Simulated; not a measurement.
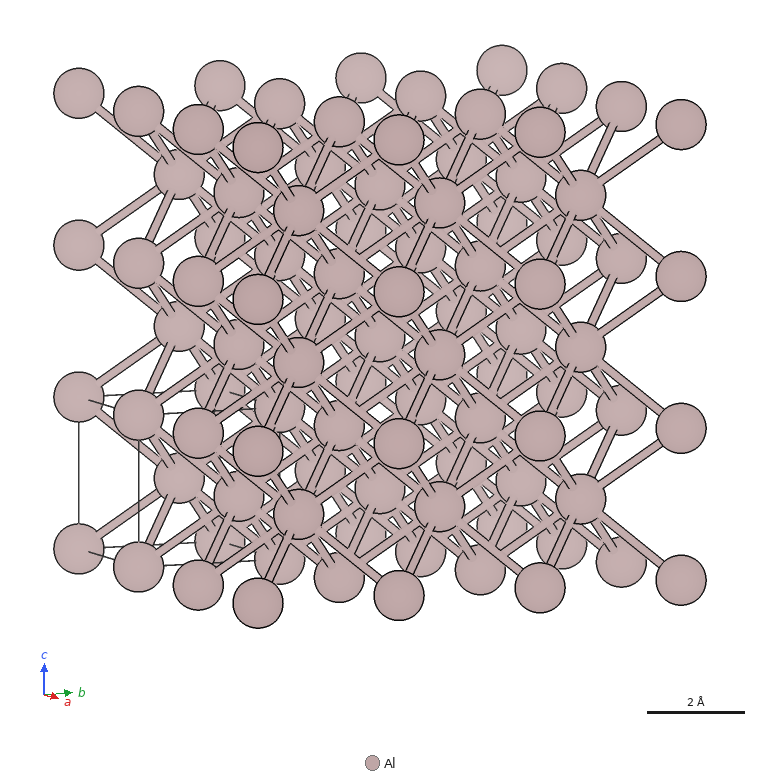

The input geometry (ball-and-stick view of the cell 2 times as large as that of the calculation, set on its symmetry axes, repeated 3 × 3 × 3, seen slightly off an axis). An atom can appear more than once, as a periodic image. Near neighbours in the periodic cell (some may lie outside the picture): Al has 8 Al at 2.76 Å.

# Geometry relaxation of Al

System: Al (Im-3m, 1 atom in the cell).
Method: DFT PBEsol, scalar-relativistic, plane waves, PAW, no spin polarisation.

The structure derives from a Materials Project entry.

## What the program printed
```
Engine: dft, aarch64-unknown-linux-gnu
Pseudopotentials: kind: paw
Pseudopotential: Al, paw, valence charge 3, recommended cutoff 420 eV (normal), Al.paw
Functional definition: PBEsol
  exchange = pbesol_x
  correlation = pbesol_c
Crystal: 1 atoms, lattice volume = 16.116 Å³
Basis set: ecut = 420 eV, 321 PW (Γ), exchange–correlation on 40×40×40 points (8 copies of the dense FFT grid, shifted against one another)
Bands: 6, of which v1, the nominal top of the filled ones, is band 2 counted from 1 (1 counted from 0)
Symmetry: 48 space group operations
Space group: Im-3m (ITA 229), of the structure as read, at distance tolerance 2.5e-5 Å
k-points: 195 of 5832
Non-local potential: Al, projectors of the file, l = 0: 2, l = 1: 2, l = 2: 1
PAW form: soft (Blöchl's): semilocal exchange-correlation on the pseudo side does not see the compensation charge
PAW frozen core: Al, regenerated for the run's functional, and the local potential with it (the file was generated under x = pbe(κ = 0.804, μ = 0.2195149727645171), c = pbe(β = 0.06672455060314922))
PAW one-centre angular grid: Al, 110 points (default); XC on 64 Gauss nodes
Initial density: superposition of atomic densities (neutral atoms: chi_scale 0, normalization atom), corrected by the library's trained network
Initial wavefunctions: pseudopotential atomic-orbital guess
Functional: x = pbesol(κ = 0.804, μ = 0.12345679012345678), c = pbesol(β = 0.046)
SCF iter   1: F=—  HF=-524.449419 eV  |F-HF|=—  |Δ(HF+E_count)|=         —  Δρ=4.25e-4  dr2=6.38e-6  ethr=1.77e-3  ⟨swp⟩=4.7  Hψ=10265  notcnv=0
preconditioner: auto → none  [metal: Δε(μ)=0.010 eV  Ē_g=13.417 eV  σ=0.100 eV  W_gap=0.06  n_scr=0 (ndim 8)  ℏωp=16.0 eV  f_vac=0.000  D(μ)=0.39/eV (n_scr^D=0)]
SCF iter   2: F=—  HF=-524.449426 eV  |F-HF|=—  |Δ(HF+E_count)|=   7.28e-6  Δρ=2.14e-4  dr2=1.52e-6  ethr=2.13e-7  ⟨swp⟩=2.0  Hψ=3016  notcnv=0
iter 3 did not close the SCF: its close was put off for the readings that it lacked (scf_convergence_deferred on its scf_iter line)
SCF iter   3: F=-524.449427 eV  HF=-524.449427 eV  |F-HF|=7.72e-9  |Δ(HF+E_count)|=   7.17e-7  Δρ=1.29e-5  dr2=2.31e-8  ethr=5.07e-8  ⟨swp⟩=2.0  Hψ=1386  notcnv=0
iter 4 did not close the SCF: its close was put off for the readings that it lacked (scf_convergence_deferred on its scf_iter line)
SCF iter   4: F=-524.449427 eV  HF=-524.449427 eV  |F-HF|=8.75e-11  |Δ(HF+E_count)|=   6.83e-9  Δρ=1.17e-6  dr2=5.29e-11  ethr=7.69e-10  ⟨swp⟩=1.2  Hψ=1137  notcnv=0
iter 5 did not close the SCF: its close was put off for the readings that it lacked (scf_convergence_deferred on its scf_iter line)
SCF iter   5: F=-524.449427 eV  HF=-524.449427 eV  |F-HF|=1.25e-12  |Δ(HF+E_count)|=  7.26e-11  Δρ=1.40e-7  dr2=8.17e-13  ethr=1.76e-12  ⟨swp⟩=1.8  Hψ=1340  notcnv=0
SCF iter   6: F=-524.449427 eV  HF=-524.449427 eV  |F-HF|=0.00e0  |Δ(HF+E_count)|=  1.36e-12  Δρ=9.01e-9  dr2=2.49e-15  ethr=1.00e-12  ⟨swp⟩=3.9  Hψ=4423  notcnv=0
SCF 1 converged in 6 iterations: F = -524.449427 eV  dr2 = 2.49e-15
  greatest PAW one-centre occupation: 0.466 electrons in one spin orbital (limit 2), on the Al atom at site 0 (counted from 0), in its partial waves of l = 0
relax step   1: F+E_penalty+E_count = -524.44942652 eV  Δ(F+E_penalty+E_count) = +0.000e0 eV  max|allowed force component| = 0.000e0 eV/Å  Δτ_max = 0.0000 Å  P = +2.268 GPa  Ω = 16.116 Å³  (6 SCF iters, accepted)
Crystal: 1 atoms, lattice volume = 16.583 Å³
Initial density: handed on by an earlier stage of this run
Initial wavefunctions: those handed on with the density
iter 1 solved again at ethr=3.24e-6 eV; its pass at ethr=3.10e-3 eV (dr2=9.72e-5 eV) is discarded
SCF iter   1: F=—  HF=-524.452643 eV  |F-HF|=—  |Δ(HF+E_count)|=         —  Δρ=7.53e-4  dr2=1.08e-4  ethr=3.24e-6  ⟨swp⟩=2.3  Hψ=12003  notcnv=0
preconditioner: auto → none  [metal: Δε(μ)=0.047 eV  Ē_g=13.174 eV  σ=0.100 eV  W_gap=0.25  n_scr=0 (ndim 8)  ℏωp=15.8 eV  f_vac=0.000  D(μ)=0.34/eV (n_scr^D=0)]
SCF iter   2: F=—  HF=-524.452550 eV  |F-HF|=—  |Δ(HF+E_count)|=   9.26e-5  Δρ=3.52e-4  dr2=2.33e-5  ethr=3.24e-6  ⟨swp⟩=1.0  Hψ=1170  notcnv=0
SCF iter   3: F=-524.452531 eV  HF=-524.452531 eV  |F-HF|=6.12e-10  |Δ(HF+E_count)|=   1.88e-5  Δρ=6.24e-6  dr2=4.06e-9  ethr=3.33e-9  ⟨swp⟩=6.3  Hψ=6773  notcnv=0
SCF 2 converged in 3 iterations: F = -524.452531 eV  dr2 = 4.06e-9
relax step   2: F+E_penalty+E_count = -524.45253143 eV  Δ(F+E_penalty+E_count) = -3.105e-3 eV  max|allowed force component| = 0.000e0 eV/Å  Δτ_max = 0.0000 Å  P = +0.018 GPa  Ω = 16.583 Å³  energy of the carried Pulay correction = -1.528e-4 eV  (3 SCF iters, dr2 threshold 1.00e-7 eV, accepted)
Initial wavefunctions: pseudopotential atomic-orbital guess (no wavefunctions were taken with the density)
iter 1 solved again at ethr=5.35e-10 eV; its pass at ethr=3.10e-3 eV (dr2=1.60e-8 eV) is discarded
SCF iter   1: F=—  HF=-524.452715 eV  |F-HF|=—  |Δ(HF+E_count)|=         —  Δρ=2.51e-5  dr2=1.18e-8  ethr=5.35e-10  ⟨swp⟩=3.2  Hψ=14056  notcnv=0
preconditioner: auto → none  [metal: Δε(μ)=0.045 eV  Ē_g=13.173 eV  σ=0.100 eV  W_gap=0.24  n_scr=0 (ndim 8)  ℏωp=15.8 eV  f_vac=0.000  D(μ)=0.34/eV (n_scr^D=0)]
SCF iter   2: F=—  HF=-524.452725 eV  |F-HF|=—  |Δ(HF+E_count)|=   9.32e-6  Δρ=1.25e-5  dr2=2.87e-9  ethr=3.94e-10  ⟨swp⟩=1.0  Hψ=1170  notcnv=0
SCF iter   3: F=-524.452725 eV  HF=-524.452725 eV  |F-HF|=3.64e-12  |Δ(HF+E_count)|=   2.16e-9  Δρ=2.87e-7  dr2=6.61e-12  ethr=1.00e-12  ⟨swp⟩=4.0  Hψ=4110  notcnv=0
SCF 3 converged in 3 iterations: F = -524.452725 eV  dr2 = 6.61e-12
relax step   3: F+E_penalty+E_count = -524.45272464 eV  Δ(F+E_penalty+E_count) = -1.932e-4 eV  max|allowed force component| = 0.000e0 eV/Å  Δτ_max = 0.0000 Å  P = +0.041 GPa  Ω = 16.583 Å³  stress off target by 4.08e-2 GPa  SCF on the basis re-selected at this cell (its energy is not comparable with the rows above)  (3 SCF iters)
```

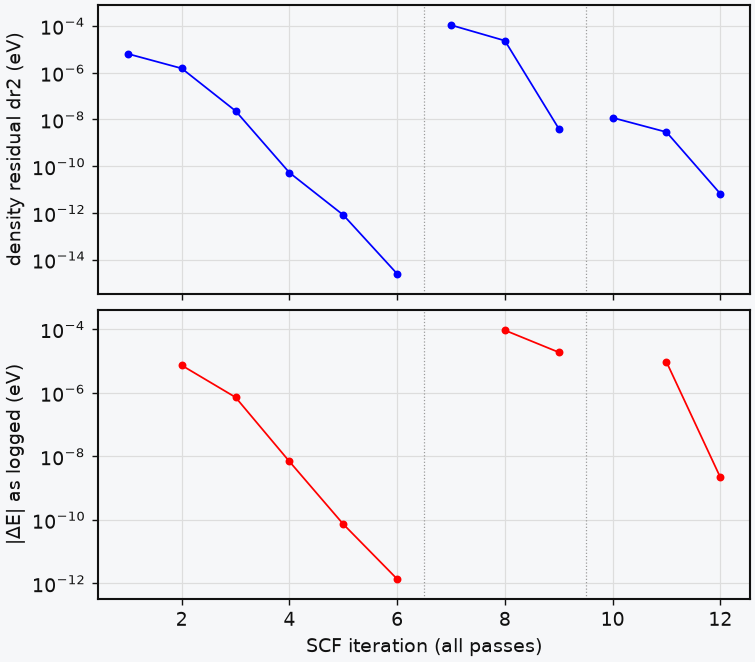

Convergence of the self-consistent field: density residual dr2 and size of the energy change against the SCF iteration. The dotted lines part the SCF passes of the relaxation: geometry steps, rejected trials and re-solves on a re-selected basis. The passes take 6, 3 and 3 iterations.

```
basis re-selected at this cell: Δ(F+E_penalty+E_count) = -1.932e-4 eV, ΔP = +0.023 GPa vs the last step (what re-selecting the basis moved, of the pressure what is left beyond the Pulay correction that the steps carried, after the strain that the cell walked since its last selection, with what the two solves' SCF thresholds leave and, on support functions, any second-order correction that the steps lacked; it is no measure of the basis error at this ecutwfc). This SCF's stress stands 4.08e-2 GPa from its target on what of the cell is left free (relax.cell.stress_tol is 5.00e-2 GPa) and its largest allowed force component is 0.00e0 eV/Å (relax.f_tol is 5.00e-3 eV/Å): within both
SCF converged after 3 iterations
Free energy (F): -524.452725 eV
Harris-Foulkes:  -524.452725 eV  (|F-HF|=3.64e-12)
Internal energy: -524.451026 eV  (E = F + TS)
E sigma→0 (E₀):  -524.451875 eV
Entropy (-TS):   -0.001699 eV (-1.699 meV/atom)
Fermi energy:    7.840490 eV
--- Per-component energies (eV) ---
  E_band       = 10.350304
  E_kinetic    = 22.675394
  E_local      = 9.701016  (includes V_loc(G=0)·N_el)
  E_nonlocal   = 10.552700
  E_hartree    = 0.064251
  E_xc         = -39.362226
  E_vxc        = -29.090424  (∫ρ·V_xc dr)
  E_paw        = -454.704013  (= ΣΔE_a)
  E_vpaw       = -3.616881  (= ΣTr[D̂ρ^β])
  E_aug_tail   = -0.000002  (compensation charges beyond the density's cutoff)
  E_ewald      = -73.397285
  E_core_change = 0.019139  (= ΣΔE_core)
  E_smearing   = -0.001699  (= −TS)
  E_closure    = 0.000000  (closes the sum)
  Σ components = -524.452725   (vs F -524.452725, Δ=0.00e0)
--- Forces (eV/Å), atoms counted from 1 ---
  atom   1  Al     0.00000000    -0.00000000    -0.00000000
  max |Σ_I F_I| component: 6.42e-33 eV/Å
--- Stress (GPa, compression-positive) ---
        0.040818      -0.000000      -0.000000
        0.000000       0.040818       0.000000
       -0.000000      -0.000000       0.040818
  P = ⅓ Tr σ = 0.0408 GPa (0.408 kbar)
--- Band table (eV; the first three rows and the last of 195) ---
  k-point 0: bands = ["-3.2522", "20.9446", "20.9446", "20.9446", "22.4211", "22.4211"]
  k-point 1: bands = ["-3.1637", "19.8181", "20.2772", "20.5876", "22.0460", "22.8860"]
  k-point 2: bands = ["-2.8986", "17.7251", "19.3075", "19.7908", "21.2498", "22.3220"]
  k-point 194: bands = ["9.6908", "9.6908", "9.6908", "10.8043", "10.8043", "13.3553"]
--- Relaxed structure (2 steps of the walk, 2 accepted, 1 SCFs on fresh bases) ---
  F+E_penalty+E_count = -524.45272464 eV   max|allowed force component| = 0.000e0 eV/Å   (the final SCF, on the basis selected at the relaxed cell)
  cell:  # Å, volume = 16.5826 Å³
    - [-1.6064390038719052, 1.6064390038719052, 1.6064390038719052]
    - [1.6064390038719052, -1.6064390038719052, 1.6064390038719052]
    - [1.6064390038719052, 1.6064390038719052, -1.6064390038719052]
  atoms:
    - { symbol: Al, position: [0.0, 0.0, 0.0] }
```

## Trajectory as extended XYZ (Å, eV, eV/Å), 3 frames, from step=1 to step=3
```
1
Lattice="-1.5912 1.5912 1.5912 1.5912 -1.5912 1.5912 1.5912 1.5912 -1.5912" Properties=species:S:1:pos:R:3:forces:R:3 step=1 energy=-524.44943 pressure_GPa=2.27
Al    0.0000    0.0000    0.0000    0.0000   0.0000   0.0000
1
Lattice="-1.6064 1.6064 1.6064 1.6064 -1.6064 1.6064 1.6064 1.6064 -1.6064" Properties=species:S:1:pos:R:3:forces:R:3 step=2 energy=-524.45253 pressure_GPa=0.02
Al    0.0000    0.0000    0.0000    0.0000   0.0000   0.0000
1
Lattice="-1.6064 1.6064 1.6064 1.6064 -1.6064 1.6064 1.6064 1.6064 -1.6064" Properties=species:S:1:pos:R:3:forces:R:3 step=3 energy=-524.45272 pressure_GPa=0.04
Al    0.0000    0.0000    0.0000    0.0000   0.0000   0.0000
```

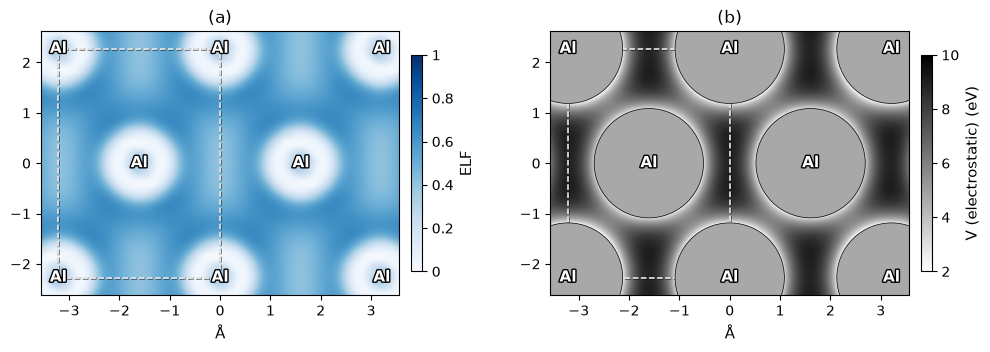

(a) electron localisation function; (b) electrostatic potential energy of an electron on the (011̄) plane of the conventional cell. Grey discs, where drawn, cover atomic cores. Al–Al (2.78 Å): the ELF peaks at about 0.65 between the atoms. Outside the cores the potential energy rises away from the atoms and is highest about 1.7 Å from the nearest atoms; outside the discs it spans about 7 eV, and its zero is arbitrary. In a PAW calculation such maps are meaningful between the atoms, not at the nuclei.

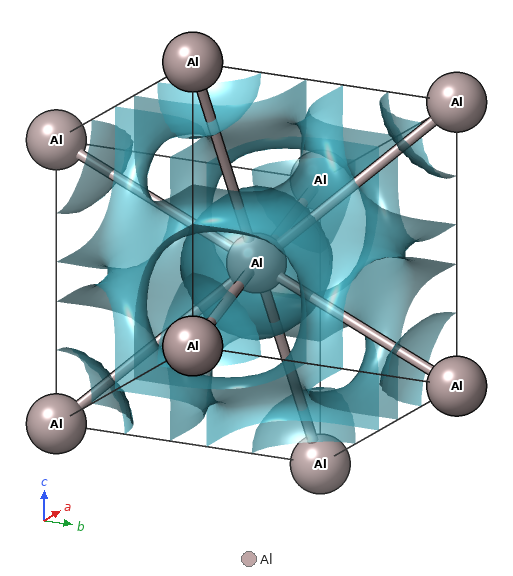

Isosurface of the ELF at 0.45 (cyan), seen at an oblique angle. Only the valence region is drawn (cores and ρ < 0.01 e/Å³ removed). Sticks mark near contacts. The outline is the cell set on symmetry axes. The ELF exceeds this value in one network that runs through the whole crystal, counted in one cell of 2 atoms. Profiles from the grid: Al–Al (2.78 Å): the ELF peaks at about 0.65 between the atoms.

The run was set up as follows.

## Input
```yaml
crystal:
  lattice:
    - [-1.59121869, 1.59121869, 1.59121869]
    - [1.59121869, -1.59121869, 1.59121869]
    - [1.59121869, 1.59121869, -1.59121869]
  atoms:
    - { symbol: Al, position: [0.0, 0.0, 0.0] }
basis:
  ecutwfc: 420
kpoints:
  mp_grid: { grid: [18, 18, 18] }
hamiltonian:
  xc: pbesol
scf:
  occupations: { method: gaussian, width: 0.1 }
output:
  forces: true
  stress: true
  eigenvalues: true
  write_density: true
  write_potential: true
  elf: true
  volumetric_format: npy
relax:
  adjacent_minimum: "off"
  f_tol: 0.005
  max_steps: 80
  cell: { stress_tol: 0.05 }
```

Command:
```bash
dft run input.yaml --threads 1 --pin off --max-ram 2560MiB --backend cpu --events-out ev --progress --plain --runs-dir out
```

## Summary

| quantity | value |
| --- | --- |
| outcome | converged |
| space group (tolerance 0.01 Å) | Im-3m (229) |
| electrons treated | 3 |
| free energy | −524.4527 eV |
| Fermi energy | 7.840 eV |
| gap on the k-point mesh | none (metallic) |
| pressure | 0.04 GPa |
| final volume | 16.58 Å³ |
| largest force (length of the vector) at the end | under 0.001 eV/Å |
| final cell | a = 2.782 Å, b = 2.782 Å, c = 2.782 Å, α = 109.47°, β = 109.47°, γ = 109.47° |
| hardware | 1 thread of Arm Neoverse V1, 24 GiB of memory available, shared host |
| wall time | 4.7 s |
| peak memory | 0.28 GiB |
